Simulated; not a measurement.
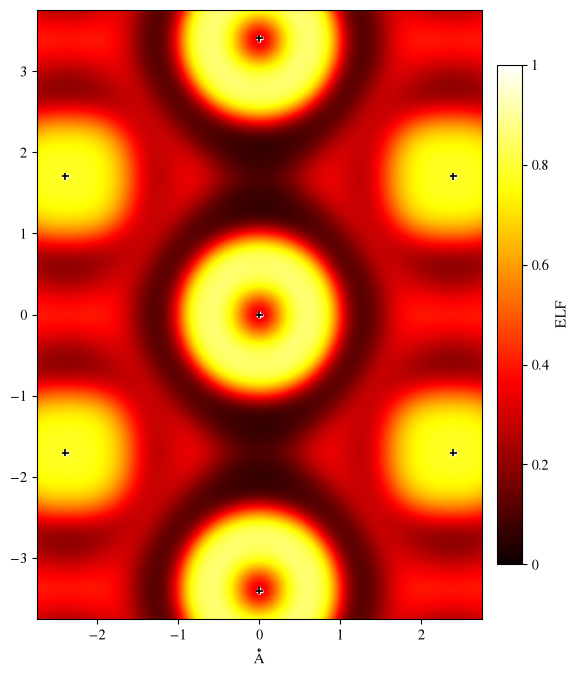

The ELF on a plane through atoms (crosses mark nuclei in the plane).

Computed with DFT PBEsol, scalar-relativistic, plane waves, PAW.

Candidates:
A. Na2S, a = 4.50 Å, b = 4.50 Å, c = 6.53 Å, α = 90.00°, β = 90.00°, γ = 90.00°. Space group I4/mmm; changed on purpose from its base cell (strain -0.0250 x Voigt [1, 1, 0, 0, 0, 0], atoms carried along).
B. YRh, a = 4.79 Å, b = 4.85 Å, c = 3.41 Å, α = 90.00°, β = 90.00°, γ = 90.00°. Space group Cmmm; changed on purpose from its base cell (strain +0.0125 x Voigt [0, 0, 0, 1, 0, 0], atoms carried along); computed pressure about −2 GPa in this cell; computed without spin polarisation.

**Which system is this?**

Candidate B: YRh on the (010) plane of the conventional cell, which holds Y and Rh. Y–Rh (2.94 Å): the ELF is about 0.20 at the midpoint: no localised pair shows between them.

Cost: of two timed runs behind this (PBEsol single point; inputs of 2 to 3 atoms), the shorter took 3.2 s of wall time and the longer 14 s, on one thread of Arm Neoverse V2. The hosts were shared, so the times are rough. The program was a development build.
